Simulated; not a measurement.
# Ni3Sn: how settings move the results

Aim, for Ni3Sn: sweep the k-point mesh shifted by half a step.

Program: an electronic-structure code. Level of theory: DFT PBE, scalar-relativistic, plane waves, PAW. These are calculated values, not measurements.

4 further runs of the same task are left out: 3 for a known fault of the program, 1 set aside as unsound or not needed. Runs told in other sessions of the task aren't counted.

## 1. The system as given

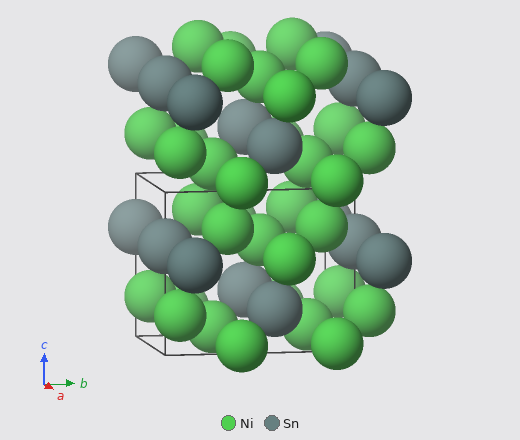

The starting structure, seen slightly off an axis (nickel green, tin teal). 2×1×2 cells are drawn. Atoms on the faces are drawn again on the opposite ones.

Structure file:

```cif
data_structure
_symmetry_space_group_name_H-M 'P 1'
_symmetry_Int_Tables_number 1
_cell_length_a 4.2247
_cell_length_b 5.2782
_cell_length_c 4.4974
_cell_angle_alpha 90.000
_cell_angle_beta 90.000
_cell_angle_gamma 90.000
_cell_volume 100.29
loop_
_atom_site_label
_atom_site_type_symbol
_atom_site_fract_x
_atom_site_fract_y
_atom_site_fract_z
_atom_site_occupancy
Ni1 Ni 0.50000 0.74815 0.83105 1
Ni2 Ni 0.50000 0.25185 0.83105 1
Ni3 Ni 0.00000 0.75185 0.16895 1
Ni4 Ni 0.00000 0.24815 0.16895 1
Ni5 Ni 0.00000 0.50000 0.69570 1
Ni6 Ni 0.50000 0.00000 0.30430 1
Sn1 Sn 0.50000 0.50000 0.32969 1
Sn2 Sn 0.00000 0.00000 0.67031 1
```

The structure comes from the Materials Project (structure only); it is used as listed.

## 2. The base run, which the others are set against

The input, input.yaml:

```yaml
crystal:
  lattice:
    - [4.22470335, 0.0, 0.0]
    - [0.0, 5.27822197, 0.0]
    - [0.0, 0.0, 4.4973683]
  atoms:
    - { symbol: Ni, position: [0.5, 0.74814595, 0.83104506] }
    - { symbol: Ni, position: [0.5, 0.25185405, 0.83104506] }
    - { symbol: Ni, position: [0.0, 0.75185405, 0.16895494] }
    - { symbol: Ni, position: [0.0, 0.24814595, 0.16895494] }
    - { symbol: Ni, position: [0.0, 0.5, 0.69570259] }
    - { symbol: Ni, position: [0.5, 0.0, 0.30429741] }
    - { symbol: Sn, position: [0.5, 0.5, 0.32969023] }
    - { symbol: Sn, position: [0.0, 0.0, 0.67030977] }
basis:
  ecutwfc: 420
kpoints:
  mp_grid: { grid: [8, 8, 8] }
hamiltonian:
  xc: pbe
scf:
  occupations: { method: gaussian, width: 0.1 }
output:
  forces: true
  stress: true
  eigenvalues: true
  populations: true
  write_density: true
  write_potential: true
  elf: true
  volumetric_format: npy
```

It was run beforehand and gave: -5886.0005 eV/atom at zero smearing, pressure 6.73 GPa, largest force 0.035 eV/Å, no gap on the mesh, in 7 SCF cycles and 69 s.

## 3. K-point mesh shifted by half a step set to 6×4×6

input.yaml, as its differences from that of step 2:

```diff
@@ -17,3 +17,3 @@
 kpoints:
-  mp_grid: { grid: [8, 8, 8] }
+  mp_grid: { grid: [6, 4, 6], shift: [0.5, 0.5, 0.5] }
 hamiltonian:
@@ -26,6 +26 @@
   eigenvalues: true
-  populations: true
-  write_density: true
-  write_potential: true
-  elf: true
-  volumetric_format: npy
```

Run with:

```
> dft run input.yaml --threads 2 --pin off --max-ram 5120MiB --backend cpu --events-out ev --progress --plain --runs-dir out
```

Standard output, shortened:

```text
Warning: RAYON_NUM_THREADS=2 ignored (pool sized by the plan → 2); use --threads N
[...]
Pseudopotentials: kind: paw
Pseudopotential: Ni, paw, valence charge 18, recommended cutoff 420 eV (normal), Ni.paw
Pseudopotential: Sn, paw, valence charge 14, recommended cutoff 420 eV (normal), Sn.paw
Functional definition: PBE
[...]
Crystal: 8 atoms, lattice volume = 100.286 Å³
Basis set: ecut = 420 eV, 1981 PW (Γ), exchange–correlation on 60×72×64 points (8 copies of the dense FFT grid, shifted against one another)
Bands: 82, of which v1, the nominal top of the filled ones, is band 68 counted from 1 (67 counted from 0)
Symmetry: 8 space group operations
Space group: Pmmn (ITA 59), of the structure as read, at distance tolerance 4.6e-5 Å
k-points: 18 of 144
[...]
SCF iter   1: F=—  HF=-47088.033418 eV  |F-HF|=—  |Δ(HF+E_count)|=         —  Δρ=6.37e-3  dr2=2.76e-2  ethr=1.77e-3  ⟨swp⟩=5.7  Hψ=5369  notcnv=0  defer=17
[...]
SCF iter   7: F=-47088.031216 eV  HF=-47088.031216 eV  |F-HF|=3.83e-8  |Δ(HF+E_count)|=   2.91e-8  Δρ=6.93e-6  dr2=4.67e-8  ethr=7.35e-11  ⟨swp⟩=8.9  Hψ=7121  notcnv=0
[...]
SCF converged after 7 iterations
Free energy (F): -47088.031216 eV
[...]
E sigma→0 (E₀):  -47088.020993 eV
Entropy (-TS):   -0.020446 eV (-2.556 meV/atom)
Fermi energy:    18.142621 eV
[...]
--- Forces (eV/Å), atoms counted from 1 ---
  atom   1  Ni     0.00000000     0.00311731     0.00123671
  atom   2  Ni     0.00000000    -0.00311731     0.00123671
  atom   3  Ni     0.00000000    -0.00311731    -0.00123671
  atom   4  Ni     0.00000000     0.00311731    -0.00123671
  atom   5  Ni     0.00000000     0.00000000    -0.03243491
  atom   6  Ni     0.00000000     0.00000000     0.03243491
  atom   7  Sn     0.00000000     0.00000000     0.02983842
  atom   8  Sn     0.00000000     0.00000000    -0.02983842
[...]
--- Stress (GPa, compression-positive) ---
        6.852408       0.000000       0.000000
        0.000000       6.561562       0.000000
        0.000000       0.000000       6.635721
  P = ⅓ Tr σ = 6.6832 GPa (66.832 kbar)
--- Band table (eV; the first three rows and the last of 18) ---
[...]
```

It took 7.9 s on 2 threads of Intel Xeon at 2.50GHz (Skylake/Cascade Lake), shared host; peak memory 0.5 GiB.

This run gives -5886.0026 eV/atom at zero smearing, pressure 6.68 GPa, largest force 0.032 eV/Å and no gap on the mesh.

## 4. K-point mesh shifted by half a step: 6×6×6

input.yaml, as its differences from that of step 3:

```diff
@@ -17,3 +17,3 @@
 kpoints:
-  mp_grid: { grid: [6, 4, 6], shift: [0.5, 0.5, 0.5] }
+  mp_grid: { grid: [6, 6, 6], shift: [0.5, 0.5, 0.5] }
 hamiltonian:
```

Run with:

```
> dft run input.yaml --threads 2 --pin off --max-ram 5120MiB --backend cpu --events-out ev --progress --plain --runs-dir out
```

Standard output, shortened:

```text
Warning: RAYON_NUM_THREADS=2 ignored (pool sized by the plan → 2); use --threads N
[...]
[... 4 set-up lines as earlier in the session ...]
[...]
Crystal: 8 atoms, lattice volume = 100.286 Å³
Basis set: ecut = 420 eV, 1981 PW (Γ), exchange–correlation on 60×72×64 points (8 copies of the dense FFT grid, shifted against one another)
Bands: 82, of which v1, the nominal top of the filled ones, is band 68 counted from 1 (67 counted from 0)
[... 2 set-up lines as earlier in the session ...]
k-points: 27 of 216
[...]
SCF iter   1: F=—  HF=-47088.018349 eV  |F-HF|=—  |Δ(HF+E_count)|=         —  Δρ=6.83e-3  dr2=3.32e-2  ethr=1.77e-3  ⟨swp⟩=5.5  Hψ=7990  notcnv=0  defer=25
[...]
SCF converged after 7 iterations
Free energy (F): -47088.015912 eV
[...]
E sigma→0 (E₀):  -47088.003327 eV
Entropy (-TS):   -0.025170 eV (-3.146 meV/atom)
Fermi energy:    18.143634 eV
[...]
--- Forces (eV/Å), atoms counted from 1 ---
  atom   1  Ni     0.00000000    -0.00796647    -0.00183898
  atom   2  Ni     0.00000000     0.00796647    -0.00183898
  atom   3  Ni     0.00000000     0.00796647     0.00183898
  atom   4  Ni     0.00000000    -0.00796647     0.00183898
  atom   5  Ni     0.00000000     0.00000000    -0.02963712
  atom   6  Ni     0.00000000     0.00000000     0.02963712
  atom   7  Sn     0.00000000     0.00000000     0.03056838
  atom   8  Sn     0.00000000     0.00000000    -0.03056838
[...]
--- Stress (GPa, compression-positive) ---
        6.838312       0.000000       0.000000
        0.000000       6.642269       0.000000
        0.000000       0.000000       6.720432
  P = ⅓ Tr σ = 6.7337 GPa (67.337 kbar)
--- Band table (eV; the first three rows and the last of 27) ---
[...]
```

It took 11 s on 2 threads of Intel Xeon at 2.50GHz (Skylake/Cascade Lake), shared host; peak memory 0.54 GiB.

Read-out: -5886.0004 eV/atom at zero smearing, pressure 6.73 GPa, largest force 0.031 eV/Å and no gap on the mesh.

## 5. K-point mesh shifted by half a step set to 8×6×8

input.yaml, as its differences from that of step 4:

```diff
@@ -17,3 +17,3 @@
 kpoints:
-  mp_grid: { grid: [6, 6, 6], shift: [0.5, 0.5, 0.5] }
+  mp_grid: { grid: [8, 6, 8], shift: [0.5, 0.5, 0.5] }
 hamiltonian:
```

Run with:

```
> dft run input.yaml --threads 2 --pin off --max-ram 5120MiB --backend cpu --events-out ev --progress --plain --runs-dir out
```

Standard output, shortened:

```text
Warning: RAYON_NUM_THREADS=2 ignored (pool sized by the plan → 2); use --threads N
[...]
[... 4 set-up lines as earlier in the session ...]
[...]
Crystal: 8 atoms, lattice volume = 100.286 Å³
Basis set: ecut = 420 eV, 1981 PW (Γ), exchange–correlation on 60×72×64 points (8 copies of the dense FFT grid, shifted against one another)
Bands: 82, of which v1, the nominal top of the filled ones, is band 68 counted from 1 (67 counted from 0)
[... 2 set-up lines as earlier in the session ...]
k-points: 48 of 384
[...]
SCF iter   1: F=—  HF=-47088.016375 eV  |F-HF|=—  |Δ(HF+E_count)|=         —  Δρ=6.46e-3  dr2=2.97e-2  ethr=1.77e-3  ⟨swp⟩=5.6  Hψ=14252  notcnv=0  defer=45
[...]
SCF converged after 7 iterations
Free energy (F): -47088.014345 eV
[...]
E sigma→0 (E₀):  -47088.001782 eV
Entropy (-TS):   -0.025126 eV (-3.141 meV/atom)
Fermi energy:    18.171620 eV
[...]
--- Forces (eV/Å), atoms counted from 1 ---
  atom   1  Ni     0.00000000     0.00502230    -0.00388619
  atom   2  Ni     0.00000000    -0.00502230    -0.00388619
  atom   3  Ni     0.00000000    -0.00502230     0.00388619
  atom   4  Ni     0.00000000     0.00502230     0.00388619
  atom   5  Ni     0.00000000     0.00000000    -0.04656109
  atom   6  Ni     0.00000000     0.00000000     0.04656109
  atom   7  Sn     0.00000000     0.00000000     0.03827542
  atom   8  Sn     0.00000000     0.00000000    -0.03827542
[...]
--- Stress (GPa, compression-positive) ---
        6.737733       0.000000       0.000000
        0.000000       6.780544       0.000000
        0.000000       0.000000       6.718247
  P = ⅓ Tr σ = 6.7455 GPa (67.455 kbar)
--- Band table (eV; the first three rows and the last of 48) ---
[...]
```

Run time: 21 s. Hardware: 2 threads of Intel Xeon at 2.50GHz (Skylake/Cascade Lake), shared host; peak memory 0.63 GiB.

This run gives -5886.0002 eV/atom at zero smearing, pressure 6.75 GPa, largest force 0.047 eV/Å and no gap on the mesh.

## 6. What the k-point mesh shifted by half a step changes

Energies are per atom, extrapolated to zero smearing, and count from the base run (8×8×8 mesh through Γ, Gaussian smearing of 0.1 eV). Pressure is positive in compression.

| shifted mesh | ΔE (meV/atom) | pressure (GPa) | largest change of a force component (eV/Å) | irreducible points | SCF cycles | CPU time |
| --- | --- | --- | --- | --- | --- | --- |
| 6×4×6 | -2.13 | 6.68 | 0.008 | 18 | 7 | 14 s |
| 6×6×6 | 0.07 | 6.73 | 0.004 | 27 | 7 | 22 s |
| 8×6×8 | 0.27 | 6.75 | 0.015 | 48 | 7 | 41 s |

Times: CPU seconds on a shared machine, a rough guide.

## 7. Summary of results

| quantity | value |
| --- | --- |
| largest energy shift, k-point mesh shifted by half a step | -2.13 meV/atom at 6×4×6 |

In words: The densest shifted mesh lands 0.27 meV/atom from the base run. Spin polarisation is off in the runs that give these values; a magnetic solution could lie lower.
